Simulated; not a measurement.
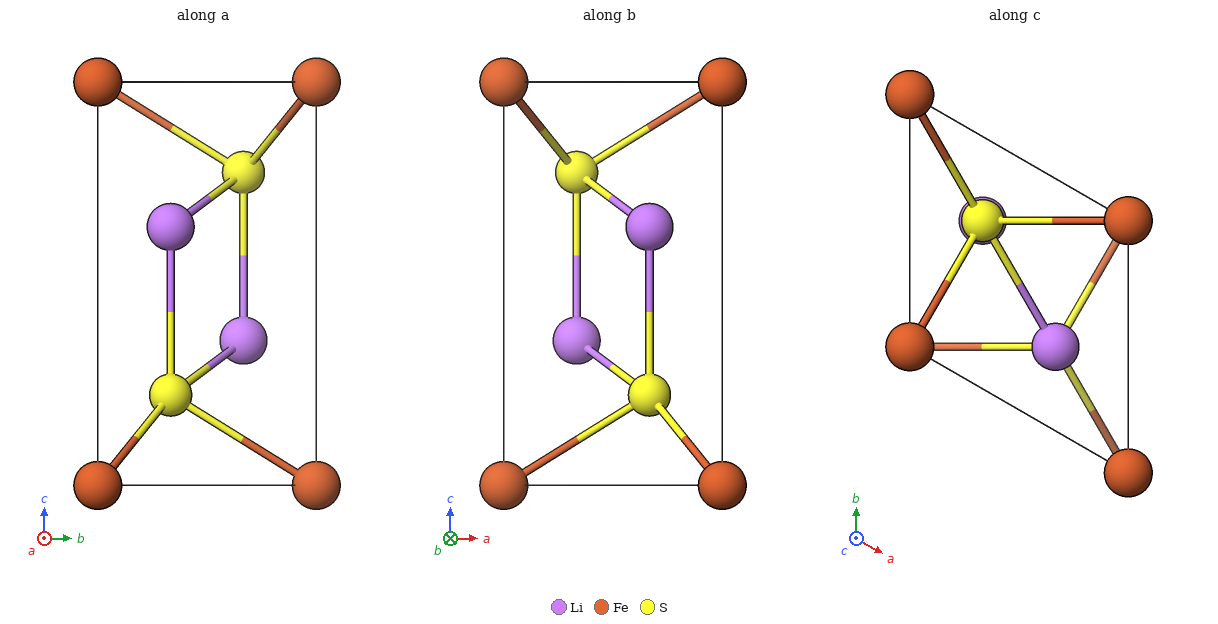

Crystal structure, ball-and-stick style, seen along the a axis, along the b axis and along the c axis. The parallelepiped is the conventional unit cell.

The box has a = 3.806 Å, b = 3.806 Å, c = 6.085 Å, α = 90.00°, β = 90.00°, γ = 120.00°.

The composition is Li2FeS2.

> Name the space group.

P-3m1 (No. 164), with Li on 2d, Fe on 1a and S on 2d.

> To which structure type does it belong?

CaAl₂Si₂ type.

> What is the topology of the bonding, in broad terms?

With all bonds counted the structure is a three-dimensional framework. Leaving out the bonds to Li, what remains is FeS2 layers parallel to (001).

Starting structure: a structure listed in the Materials Project. Earlier steps of the study may have refined or changed the cell and positions. It went into a calculation with the program.

Time and hardware: the PBE single point behind this (5 atoms in its input) needed 9.6 s of wall time on one thread of Arm Neoverse V1, with a peak memory of 0.39 GiB. The host was shared with other jobs. The program was a development build.
